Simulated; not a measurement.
Given this structure:

```
Zr O
1.0
     3.62107    0.00000    0.00000
     0.00000    3.62107    0.00000
     0.00000    0.00000    5.28246
Zr O
2 4
Cartesian
  0.0000 0.0000 0.0000
  1.8105 1.8105 2.6412
  0.0000 1.8105 1.0184
  0.0000 1.8105 3.6596
  1.8105 0.0000 1.6228
  1.8105 0.0000 4.2641
```

### What crystal do these data define?

The formula is ZrO₂. The structure has P4_2/nmc (No. 137) symmetry and a primitive tetragonal lattice. There are 6 atoms in the cell: 2 Zr, 4 O. The polyhedra are ZrO8 cubes; they share edges. Around each Zr lie eight O in a distorted cubic arrangement at 2.08 to 2.43 Å. Each O has four Zr in a distorted tetrahedral arrangement at 2.08 to 2.43 Å. Some metal-metal contacts may not be counted. The bonds build a three-dimensional framework.

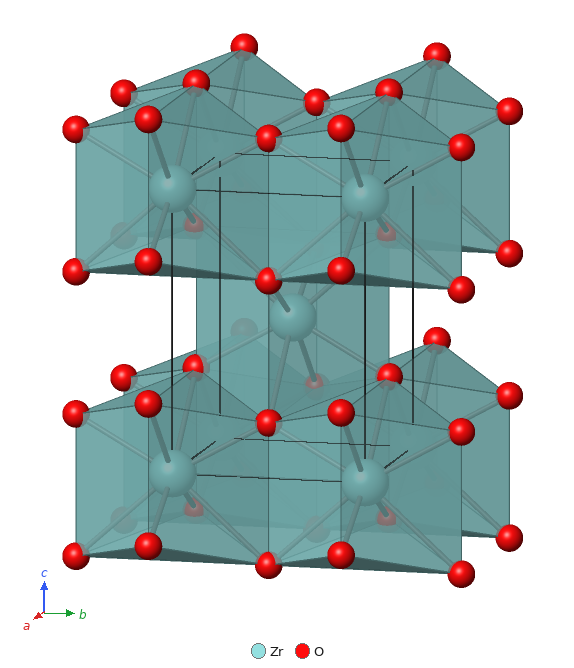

We look at a polyhedral model of the crystal slightly off an axis. The edges of the conventional unit cell are marked. A few atoms beyond the faces are included.

The initial geometry was a structure as deposited in the Crystallography Open Database. Earlier steps of the study may have refined or changed the cell and positions. A calculation with the program used it as input.

Timing: the PBE single point behind this (6 atoms in its input) took 3 s of wall time on one thread of Arm Neoverse V2, with a peak memory of 0.33 GiB. Command: `dft run input.yaml --threads 1 --pin off --max-ram 2560MiB --backend cpu --events-out ev --progress --plain --runs-dir out`. The host was shared, so the time is rough. The program was a development build.
